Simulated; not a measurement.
## Al16N15: geometry relaxation (part 2 of 2)

Al16N15 (defect cell, 31 atoms in the cell); DFT PBE, scalar-relativistic, plane waves, PAW, spin-polarised; cutoff 420 eV, 2×2×2 k-mesh, Gaussian smearing of 0.01 eV, collinear spins. The structure derives from a Materials Project entry. It belongs to a series of runs on one base structure; here: N vacancy (site c), charge +0, atoms relaxed at the host's cell, started again with a moment of 3 μB.

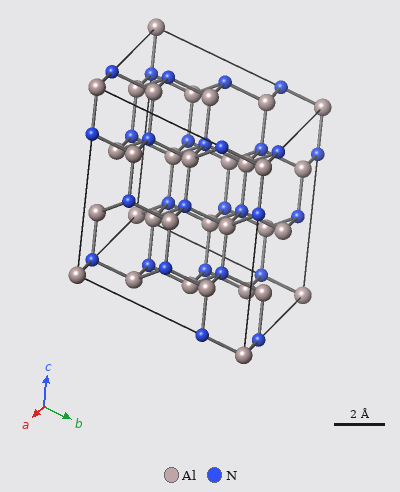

Fig. 1: The geometry at step 2 of the log (ball-and-stick view of the cell of the calculation, seen at an oblique angle).

### Output, continued
```
--- Forces (eV/Å), atoms counted from 1 ---
  atom   1  Al     0.00009662    -0.00021144    -0.00021144
  atom   2  Al     0.00007186    -0.00010841    -0.00021010
  atom   3  Al     0.00021916     0.00046536     0.00046536
  atom   4  Al     0.00014311    -0.00038111     0.00038111
  atom   5  Al     0.00007186    -0.00021010    -0.00010841
  atom   6  Al     0.00014311     0.00038111    -0.00038111
  atom   7  Al    -0.00001753     0.00021629    -0.00021629
  atom   8  Al     0.00007186     0.00021010     0.00010841
  atom   9  Al    -0.00001753    -0.00021629     0.00021629
  atom  10  Al     0.00021916    -0.00046536    -0.00046536
  atom  11  Al     0.00007186     0.00010841     0.00021010
  atom  12  Al     0.00015275    -0.00039506     0.00002089
  atom  13  Al     0.00009662     0.00021144     0.00021144
  atom  14  Al     0.00015275     0.00039506    -0.00002089
  atom  15  Al     0.00015275    -0.00002089     0.00039506
  atom  16  Al     0.00015275     0.00002089    -0.00039506
  atom  17  N     -0.00003748    -0.00055550     0.00055550
  atom  18  N      0.00030687    -0.00000000     0.00000000
  atom  19  N     -0.00017210     0.00027612     0.00026114
  atom  20  N     -0.00003748     0.00055550    -0.00055550
  atom  21  N     -0.00017210     0.00026114     0.00027612
  atom  22  N     -0.00020845    -0.00032429    -0.00018170
  atom  23  N     -0.00017363    -0.00000000     0.00000000
  atom  24  N     -0.00020845    -0.00018170    -0.00032429
  atom  25  N     -0.00007176     0.00015416     0.00015416
  atom  26  N     -0.00017363    -0.00000000     0.00000000
  atom  27  N     -0.00020845     0.00032429     0.00018170
  atom  28  N     -0.00007176    -0.00015416    -0.00015416
  atom  29  N     -0.00017210    -0.00026114    -0.00027612
  atom  30  N     -0.00017210    -0.00027612    -0.00026114
  atom  31  N     -0.00020845     0.00018170     0.00032429
  max |Σ_I F_I| component: 1.52e-7 eV/Å
--- Band table (eV; the first three rows and the last of 6) ---
  k-point 0 ↑: bands = ["-7.5248", "-7.5248", "-7.5183", "-7.2595", "-6.1440", "-6.1437", "-6.1414", "-6.1414", "-6.1206", "-6.1206", "-6.1157", "-6.1110", "-6.1041", "-6.0977", "-6.0977", "1.1644", "1.7771", "1.7900", "1.7937", "1.7937", "1.8037", "1.8037", "1.8045", "1.8106", "2.1576", "2.1664", "2.1664", "2.6301", "3.3735", "3.3770", "3.3770", "4.0269", "4.1641", "4.1710", "4.1710", "4.1767", "4.1872", "4.1985", "4.2071", "4.2072", "4.6264", "4.6264", "4.6398", "5.2816", "5.2869", "5.2869", "5.2909", "5.3082", "5.3136", "5.3167", "5.3221", "5.3221", "5.8498", "5.8499", "5.8732", "6.2165", "6.2225", "6.2265", "6.2268", "6.2269", "6.6744", "10.4188", "10.4327", "10.4328", "12.2203", "12.2274", "12.2852", "12.3046", "12.3047", "12.3161", "12.3534", "12.3535", "12.4642", "12.5673", "12.5951", "12.5951", "13.7164", "13.7231", "13.7232", "14.6174", "16.2421", "16.2655", "16.2656", "16.2978", "16.3136", "16.3137", "16.3301", "16.3503", "16.8180", "16.8381", "16.8381", "17.0948", "17.4597", "17.5354"]
  k-point 1 ↑: bands = ["-7.9831", "-7.0590", "-7.0407", "-7.0299", "-6.8468", "-6.4645", "-6.4630", "-6.4215", "-6.3110", "-6.1544", "-5.9691", "-5.9467", "-5.9336", "-5.7977", "-5.7448", "1.0515", "1.3181", "1.4023", "1.4079", "1.8026", "2.0732", "2.0749", "2.2058", "2.2926", "2.3033", "2.4030", "2.7934", "2.9493", "3.0377", "3.0534", "3.2511", "3.2695", "3.5439", "3.5646", "4.2252", "4.2467", "4.2480", "4.4174", "4.8088", "4.9697", "4.9789", "5.0099", "5.0349", "5.0363", "5.0379", "5.0481", "5.0898", "5.1420", "5.1648", "5.1739", "5.5489", "5.5602", "5.6214", "5.8841", "5.9004", "5.9123", "5.9784", "5.9932", "6.1150", "6.1259", "6.9269", "9.8908", "10.4816", "10.4888", "10.8454", "10.9624", "11.3905", "12.7091", "12.9120", "13.0933", "13.0952", "13.0968", "13.1279", "13.7219", "13.7718", "13.8710", "14.2987", "14.7271", "14.7347", "14.8441", "15.2072", "15.4380", "15.4925", "15.5027", "16.1719", "16.1743", "16.2084", "16.4855", "16.5105", "16.5343", "16.7318", "16.8253", "16.9166", "16.9285"]
  k-point 2 ↑: bands = ["-7.9830", "-7.0450", "-7.0407", "-7.0407", "-6.8535", "-6.4634", "-6.4634", "-6.4226", "-6.3126", "-6.1490", "-5.9467", "-5.9466", "-5.9466", "-5.7839", "-5.7681", "1.0567", "1.3170", "1.4052", "1.4052", "1.8084", "2.0681", "2.0681", "2.2035", "2.2992", "2.2993", "2.3985", "2.7959", "2.9564", "3.0418", "3.0418", "3.2667", "3.2683", "3.5382", "3.5383", "4.2092", "4.2561", "4.2561", "4.4384", "4.8319", "4.9631", "4.9631", "5.0306", "5.0313", "5.0326", "5.0327", "5.0371", "5.1079", "5.1504", "5.1504", "5.2003", "5.5478", "5.5478", "5.6223", "5.8870", "5.9159", "5.9159", "5.9473", "5.9708", "6.1222", "6.1222", "6.9231", "9.9011", "10.4931", "10.4933", "10.8383", "10.9451", "11.3926", "12.7070", "12.9271", "13.0901", "13.0936", "13.0938", "13.1729", "13.7245", "13.7246", "13.8448", "14.2882", "14.7399", "14.7400", "14.8563", "15.2186", "15.4334", "15.5041", "15.5042", "16.1573", "16.1573", "16.1996", "16.5124", "16.5398", "16.5398", "16.7205", "16.8027", "16.9255", "16.9256"]
  k-point 2 ↓: bands = ["-7.9711", "-7.0361", "-7.0302", "-7.0302", "-6.8441", "-6.4575", "-6.4575", "-6.4126", "-6.3047", "-6.1398", "-5.9401", "-5.9397", "-5.9397", "-5.7752", "-5.7628", "1.0903", "1.3200", "1.4518", "1.4518", "1.8682", "2.0820", "2.0820", "2.2258", "2.3199", "2.3199", "2.4184", "2.8084", "2.9760", "3.0613", "3.0613", "3.2750", "3.2838", "3.5564", "3.5564", "4.2461", "4.2702", "4.2702", "4.4439", "4.8605", "4.9723", "4.9723", "5.0409", "5.0424", "5.0425", "5.0441", "5.0443", "5.1276", "5.1607", "5.1607", "5.2066", "5.5658", "5.5658", "5.6323", "5.8930", "5.9235", "5.9235", "5.9515", "5.9747", "6.1293", "6.1293", "7.0035", "9.9165", "10.7505", "10.7506", "10.8991", "11.1273", "11.4345", "12.7571", "13.0264", "13.0986", "13.0988", "13.1881", "13.2519", "13.8265", "13.8266", "13.8761", "14.3162", "14.7754", "14.7754", "14.8769", "15.2554", "15.4636", "15.6000", "15.6001", "16.1899", "16.1899", "16.2530", "16.5334", "16.5641", "16.5641", "16.7326", "16.8563", "16.9674", "16.9676"]
--- Relaxed structure (2 steps of the walk, 2 accepted, 0 SCFs on fresh bases) ---
  F+E_penalty+E_count = -14397.85978330 eV   max|allowed force component| = 5.555e-4 eV/Å
  atoms:
    - { symbol: Al, position: [0.49721708677016124, 0.2486325656241935, 0.24731451575403224] }
    - { symbol: Al, position: [0.2520172641701613, 0.25094417479919356, 0.5006504403790323] }
    - { symbol: Al, position: [-0.000839283279838704, 0.24876125612419353, 0.7492581457040323] }
    - { symbol: Al, position: [0.7516091180201613, -3.735552580649837e-5, 0.2530151036040323] }
    - { symbol: Al, position: [0.7505530113951613, 0.2509441747991936, 0.0021146931540322045] }
    - { symbol: Al, position: [0.5029176746201611, -3.735552580640957e-5, 0.5017065470040323] }
    - { symbol: Al, position: [0.24977619012016128, -3.735552580647061e-5, 0.7510844734540323] }
    - { symbol: Al, position: [0.0010357338451612297, 0.7489811141491935, 0.24966891005403227] }
    - { symbol: Al, position: [1.0009870444701616, 0.9999626444741936, 0.9998736191040323] }
    - { symbol: Al, position: [0.7503621050701613, 0.7511640328241935, 0.5004595340540322] }
    - { symbol: Al, position: [0.49957148107016125, 0.7489811141491935, 0.7511331628290321] }
    - { symbol: Al, position: [0.24958940069516133, 0.5014271445241936, 0.25066708485403233] }
    - { symbol: Al, position: [0.24854716562016121, 0.7512927233241935, -0.0013554053959677348] }
    - { symbol: Al, position: [-0.0008948441798386888, 0.4984981444241935, 0.4982223296290323] }
    - { symbol: Al, position: [0.7481249006451614, 0.49849814442419355, 0.7492025848040322] }
    - { symbol: Al, position: [0.5005696558701613, 0.5014271445241936, -0.0003131703209677671] }
    - { symbol: N, position: [0.2513634396701613, -3.7355525806512246e-5, 0.4993675395540323] }
    - { symbol: N, position: [7.11202951613199e-5, -3.735552580647061e-5, 0.7501685492790322] }
    - { symbol: N, position: [0.7505284710701614, 0.7492993117491935, 0.25024229332903225] }
    - { symbol: N, position: [0.7492701105701614, -3.73555258064151e-5, 0.0014608686540322213] }
    - { symbol: N, position: [0.5001448643451613, 0.7492993117491935, 0.5006259000540322] }
    - { symbol: N, position: [0.24961095149516133, 0.7495749681241936, 0.7490404417790322] }
    - { symbol: N, position: [6.983829516127305e-5, 0.4999626444741935, 0.25016726727903227] }
    - { symbol: N, position: [-0.0010569872048387108, 0.7495749681241936, -0.00029161952096778965] }
    - { symbol: N, position: [0.7487765805701613, 0.4978702844241935, 0.4988740095540323] }
    - { symbol: N, position: [0.5000698382951613, 0.4999626444741935, 0.7501672672790323] }
    - { symbol: N, position: [0.24933068914516127, 0.2503503208241935, 0.2500960568290323] }
    - { symbol: N, position: [0.2508689406201613, 0.5020550045241936, 0.0009663696040322634] }
    - { symbol: N, position: [0.0011918037951612753, 0.25062597719919355, 0.5009056260540323] }
    - { symbol: N, position: [0.7508081970701612, 0.25062597719919355, 0.7512892327790323] }
    - { symbol: N, position: [0.4999986278451613, 0.2503503208241935, -0.0005718818709677248] }
--- Löwdin populations: 31 sites ---
  site symbol       q [e]    m [muB]
     0     Al      2.1738     0.0571
     1     Al      1.9450     0.0125
     2     Al      1.9462     0.0138
     3     Al      2.1737     0.0571
     4     Al      1.9450     0.0125
     5     Al      2.1737     0.0571
     6     Al      1.9462     0.0138
     7     Al      1.9450     0.0125
     8     Al      1.9462     0.0138
     9     Al      1.9462     0.0138
    10     Al      1.9450     0.0125
    11     Al      1.9450     0.0125
    12     Al      2.1738     0.0571
    13     Al      1.9450     0.0125
    14     Al      1.9450     0.0125
    15     Al      1.9450     0.0125
    16      N      5.9926     0.0071
    17      N      6.0064     0.0083
    18      N      5.9975     0.0037
    19      N      5.9926     0.0071
    20      N      5.9975     0.0037
    21      N      5.9975     0.0037
    22      N      6.0112     0.0066
    23      N      5.9975     0.0037
    24      N      5.9926     0.0071
    25      N      6.0112     0.0066
    26      N      5.9975     0.0037
    27      N      5.9926     0.0071
    28      N      5.9975     0.0037
    29      N      5.9975     0.0037
    30      N      5.9975     0.0037
  spilling = 0.007973 (of n_electrons = 123.000000)
```

### File populations.tsv
```
# site	symbol	l	j	q_up	q_dn
# orbitals = lowdin
# n_electrons = 123.000000
# spilling = 0.007973
0	Al	0_3S	-	0.329405	0.317059
0	Al	1_3P	-	0.786078	0.741282
1	Al	0_3S	-	0.286143	0.284880
1	Al	1_3P	-	0.692576	0.681377
2	Al	0_3S	-	0.286813	0.284634
2	Al	1_3P	-	0.693192	0.681560
3	Al	0_3S	-	0.329387	0.317040
3	Al	1_3P	-	0.786048	0.741253
4	Al	0_3S	-	0.286143	0.284880
4	Al	1_3P	-	0.692576	0.681377
5	Al	0_3S	-	0.329387	0.317040
5	Al	1_3P	-	0.786048	0.741253
6	Al	0_3S	-	0.286814	0.284635
6	Al	1_3P	-	0.693200	0.681567
7	Al	0_3S	-	0.286143	0.284880
7	Al	1_3P	-	0.692576	0.681377
8	Al	0_3S	-	0.286814	0.284635
8	Al	1_3P	-	0.693200	0.681567
9	Al	0_3S	-	0.286813	0.284634
9	Al	1_3P	-	0.693192	0.681560
10	Al	0_3S	-	0.286143	0.284880
10	Al	1_3P	-	0.692576	0.681377
11	Al	0_3S	-	0.286142	0.284880
11	Al	1_3P	-	0.692575	0.681375
12	Al	0_3S	-	0.329405	0.317059
12	Al	1_3P	-	0.786078	0.741282
13	Al	0_3S	-	0.286142	0.284880
13	Al	1_3P	-	0.692575	0.681375
14	Al	0_3S	-	0.286142	0.284880
14	Al	1_3P	-	0.692575	0.681375
15	Al	0_3S	-	0.286142	0.284880
15	Al	1_3P	-	0.692575	0.681375
16	N	0_2S	-	0.711194	0.704481
16	N	1_2P	-	2.288656	2.288314
17	N	0_2S	-	0.704773	0.700506
17	N	1_2P	-	2.302579	2.298589
18	N	0_2S	-	0.708948	0.705014
18	N	1_2P	-	2.291682	2.291894
19	N	0_2S	-	0.711194	0.704481
19	N	1_2P	-	2.288656	2.288314
20	N	0_2S	-	0.708948	0.705014
20	N	1_2P	-	2.291682	2.291894
21	N	0_2S	-	0.708950	0.705016
21	N	1_2P	-	2.291677	2.291889
22	N	0_2S	-	0.703668	0.700838
22	N	1_2P	-	2.305211	2.301455
23	N	0_2S	-	0.708950	0.705016
23	N	1_2P	-	2.291677	2.291889
24	N	0_2S	-	0.711193	0.704482
24	N	1_2P	-	2.288653	2.288312
25	N	0_2S	-	0.703668	0.700838
25	N	1_2P	-	2.305211	2.301455
26	N	0_2S	-	0.708950	0.705016
26	N	1_2P	-	2.291677	2.291889
27	N	0_2S	-	0.711193	0.704482
27	N	1_2P	-	2.288653	2.288312
28	N	0_2S	-	0.708948	0.705014
28	N	1_2P	-	2.291682	2.291894
29	N	0_2S	-	0.708948	0.705014
29	N	1_2P	-	2.291682	2.291894
30	N	0_2S	-	0.708950	0.705016
30	N	1_2P	-	2.291677	2.291889
```

### Trajectory as extended XYZ (Å, eV, eV/Å), 2 frames, from step=1 to step=2
```
31
Lattice="-4.4032 4.4032 -4.4032 4.4032 -4.4032 -4.4032 -4.4032 -4.4032 4.4032" Properties=species:S:1:pos:R:3:forces:R:3 step=1 energy=-14397.85978
Al   -2.1835    0.0056   -2.1951    0.0001  -0.0002  -0.0002
Al   -2.2092   -2.1997   -0.0102    0.0001  -0.0001  -0.0002
Al   -2.2001   -4.3981    2.2075    0.0002   0.0005   0.0005
Al   -4.4237    2.1956   -2.1952    0.0001  -0.0004   0.0004
Al   -2.2092    2.1906   -4.4005    0.0001  -0.0002  -0.0001
Al   -4.4237    0.0055   -0.0052    0.0001   0.0004  -0.0004
Al   -4.4071   -2.2072    2.2075    0.0000   0.0002  -0.0002
Al    2.1940   -4.3927   -2.2031    0.0001   0.0002   0.0001
Al   -4.4071   -4.3981   -4.4079    0.0000  -0.0002   0.0002
Al   -2.2001   -2.2071   -4.4079    0.0002  -0.0005  -0.0005
Al   -2.2092   -4.4056   -2.1902    0.0001   0.0001   0.0002
Al    0.0052   -2.2126   -2.2031    0.0002  -0.0004   0.0000
Al    2.2196   -2.2077   -4.4084    0.0001   0.0002   0.0002
Al    0.0052   -4.3927    0.0027    0.0002   0.0004   0.0000
Al   -4.3980   -2.1997   -2.1902    0.0002   0.0000   0.0004
Al    0.0052   -0.0024   -4.4133    0.0002   0.0000  -0.0004
N    -3.3058   -1.0918    1.0922    0.0000  -0.0005   0.0005
N    -3.3036   -3.3026    3.3030    0.0003   0.0000   0.0000
N    -1.1073   -1.0964   -5.5021   -0.0002   0.0003   0.0003
N    -3.3058    3.2929   -3.2926    0.0000   0.0005  -0.0005
N    -1.1073   -3.3014   -3.2972   -0.0002   0.0003   0.0003
N    -1.0967   -5.4996   -1.1014   -0.0002  -0.0003  -0.0002
N     1.0996   -3.3026   -1.1002   -0.0002   0.0000   0.0000
N     3.3064   -3.3039   -3.2971   -0.0002  -0.0002  -0.0003
N    -3.3014   -1.0918   -3.2926   -0.0001   0.0002   0.0002
N    -3.3036   -3.3026   -1.1002   -0.0002   0.0000   0.0000
N    -1.0967   -1.1057   -1.0990   -0.0002   0.0003   0.0002
N     1.1018   -1.1103   -3.3110   -0.0001  -0.0002  -0.0002
N    -1.1073   -3.3039    1.0968   -0.0002  -0.0003  -0.0003
N    -5.5104   -1.1057   -1.1014   -0.0002  -0.0003  -0.0003
N    -1.0967    1.1018   -3.3064   -0.0002   0.0002   0.0003
31
Lattice="-4.4032 4.4032 -4.4032 4.4032 -4.4032 -4.4032 -4.4032 -4.4032 4.4032" Properties=species:S:1:pos:R:3:forces:R:3 step=2 energy=-14397.85978
Al   -2.1835    0.0056   -2.1951    0.0001  -0.0002  -0.0002
Al   -2.2092   -2.1997   -0.0102    0.0001  -0.0001  -0.0002
Al   -2.2001   -4.3981    2.2075    0.0002   0.0005   0.0005
Al   -4.4237    2.1956   -2.1952    0.0001  -0.0004   0.0004
Al   -2.2092    2.1906   -4.4005    0.0001  -0.0002  -0.0001
Al   -4.4237    0.0055   -0.0052    0.0001   0.0004  -0.0004
Al   -4.4071   -2.2072    2.2075    0.0000   0.0002  -0.0002
Al    2.1940   -4.3927   -2.2031    0.0001   0.0002   0.0001
Al   -4.4071   -4.3981   -4.4079    0.0000  -0.0002   0.0002
Al   -2.2001   -2.2071   -4.4079    0.0002  -0.0005  -0.0005
Al   -2.2092   -4.4056   -2.1902    0.0001   0.0001   0.0002
Al    0.0052   -2.2126   -2.2031    0.0002  -0.0004   0.0000
Al    2.2196   -2.2077   -4.4084    0.0001   0.0002   0.0002
Al    0.0052   -4.3927    0.0027    0.0002   0.0004   0.0000
Al   -4.3980   -2.1997   -2.1902    0.0002   0.0000   0.0004
Al    0.0052   -0.0024   -4.4133    0.0002   0.0000  -0.0004
N    -3.3058   -1.0918    1.0922    0.0000  -0.0006   0.0006
N    -3.3036   -3.3026    3.3030    0.0003   0.0000   0.0000
N    -1.1073   -1.0964   -5.5021   -0.0002   0.0003   0.0003
N    -3.3058    3.2929   -3.2926    0.0000   0.0006  -0.0006
N    -1.1073   -3.3014   -3.2972   -0.0002   0.0003   0.0003
N    -1.0967   -5.4996   -1.1014   -0.0002  -0.0003  -0.0002
N     1.0996   -3.3026   -1.1002   -0.0002   0.0000   0.0000
N     3.3064   -3.3039   -3.2971   -0.0002  -0.0002  -0.0003
N    -3.3014   -1.0918   -3.2926   -0.0001   0.0002   0.0002
N    -3.3036   -3.3026   -1.1002   -0.0002   0.0000   0.0000
N    -1.0967   -1.1057   -1.0990   -0.0002   0.0003   0.0002
N     1.1018   -1.1103   -3.3110   -0.0001  -0.0002  -0.0002
N    -1.1073   -3.3039    1.0968   -0.0002  -0.0003  -0.0003
N    -5.5104   -1.1057   -1.1014   -0.0002  -0.0003  -0.0003
N    -1.0967    1.1018   -3.3064   -0.0002   0.0002   0.0003
```

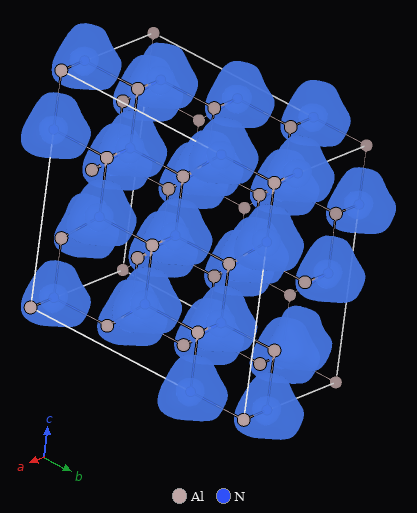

Fig. 2: Isosurface of the electron localisation function at 0.7 (blue), seen slightly off an axis. Core shells and regions of very low density are left out. Sticks mark near contacts. The outline is the calculation cell. Profiles from the grid: Al–N (1.90 Å): the ELF is about 0.85 at the midpoint. The plotted fields are those of the smooth pseudo-waves, so they aren't physical inside the PAW spheres.

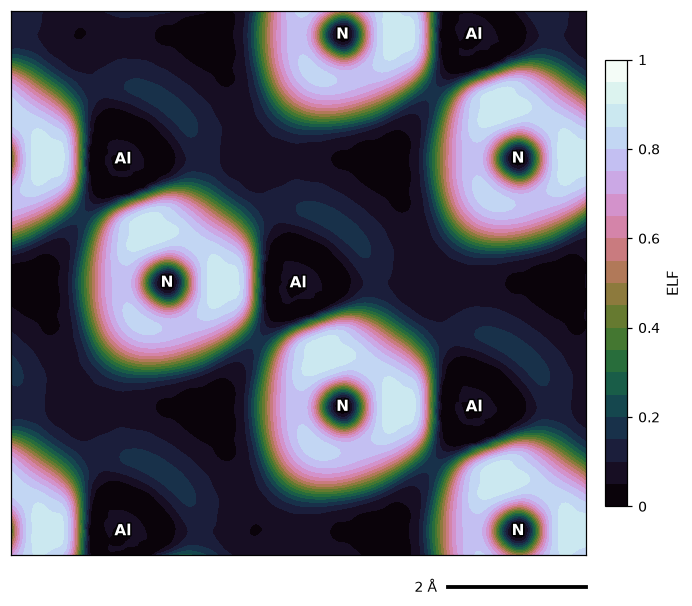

Fig. 3: ELF on the (100) plane of the calculation cell. Atoms in the plane: Al and N. Al–N (1.90 Å): the ELF is about 0.85 at the midpoint.

Timing: the PBE relaxation behind this (31 atoms in its input) took 28 s of wall time on 4 threads of Arm Neoverse V1, with a peak memory of 0.96 GiB. Launch command: `dft run input.yaml --threads 4 --pin off --max-ram 10240MiB --backend cpu --events-out ev --progress --plain --runs-dir out`. The machine was shared, so the time is rough. The program was a development build.
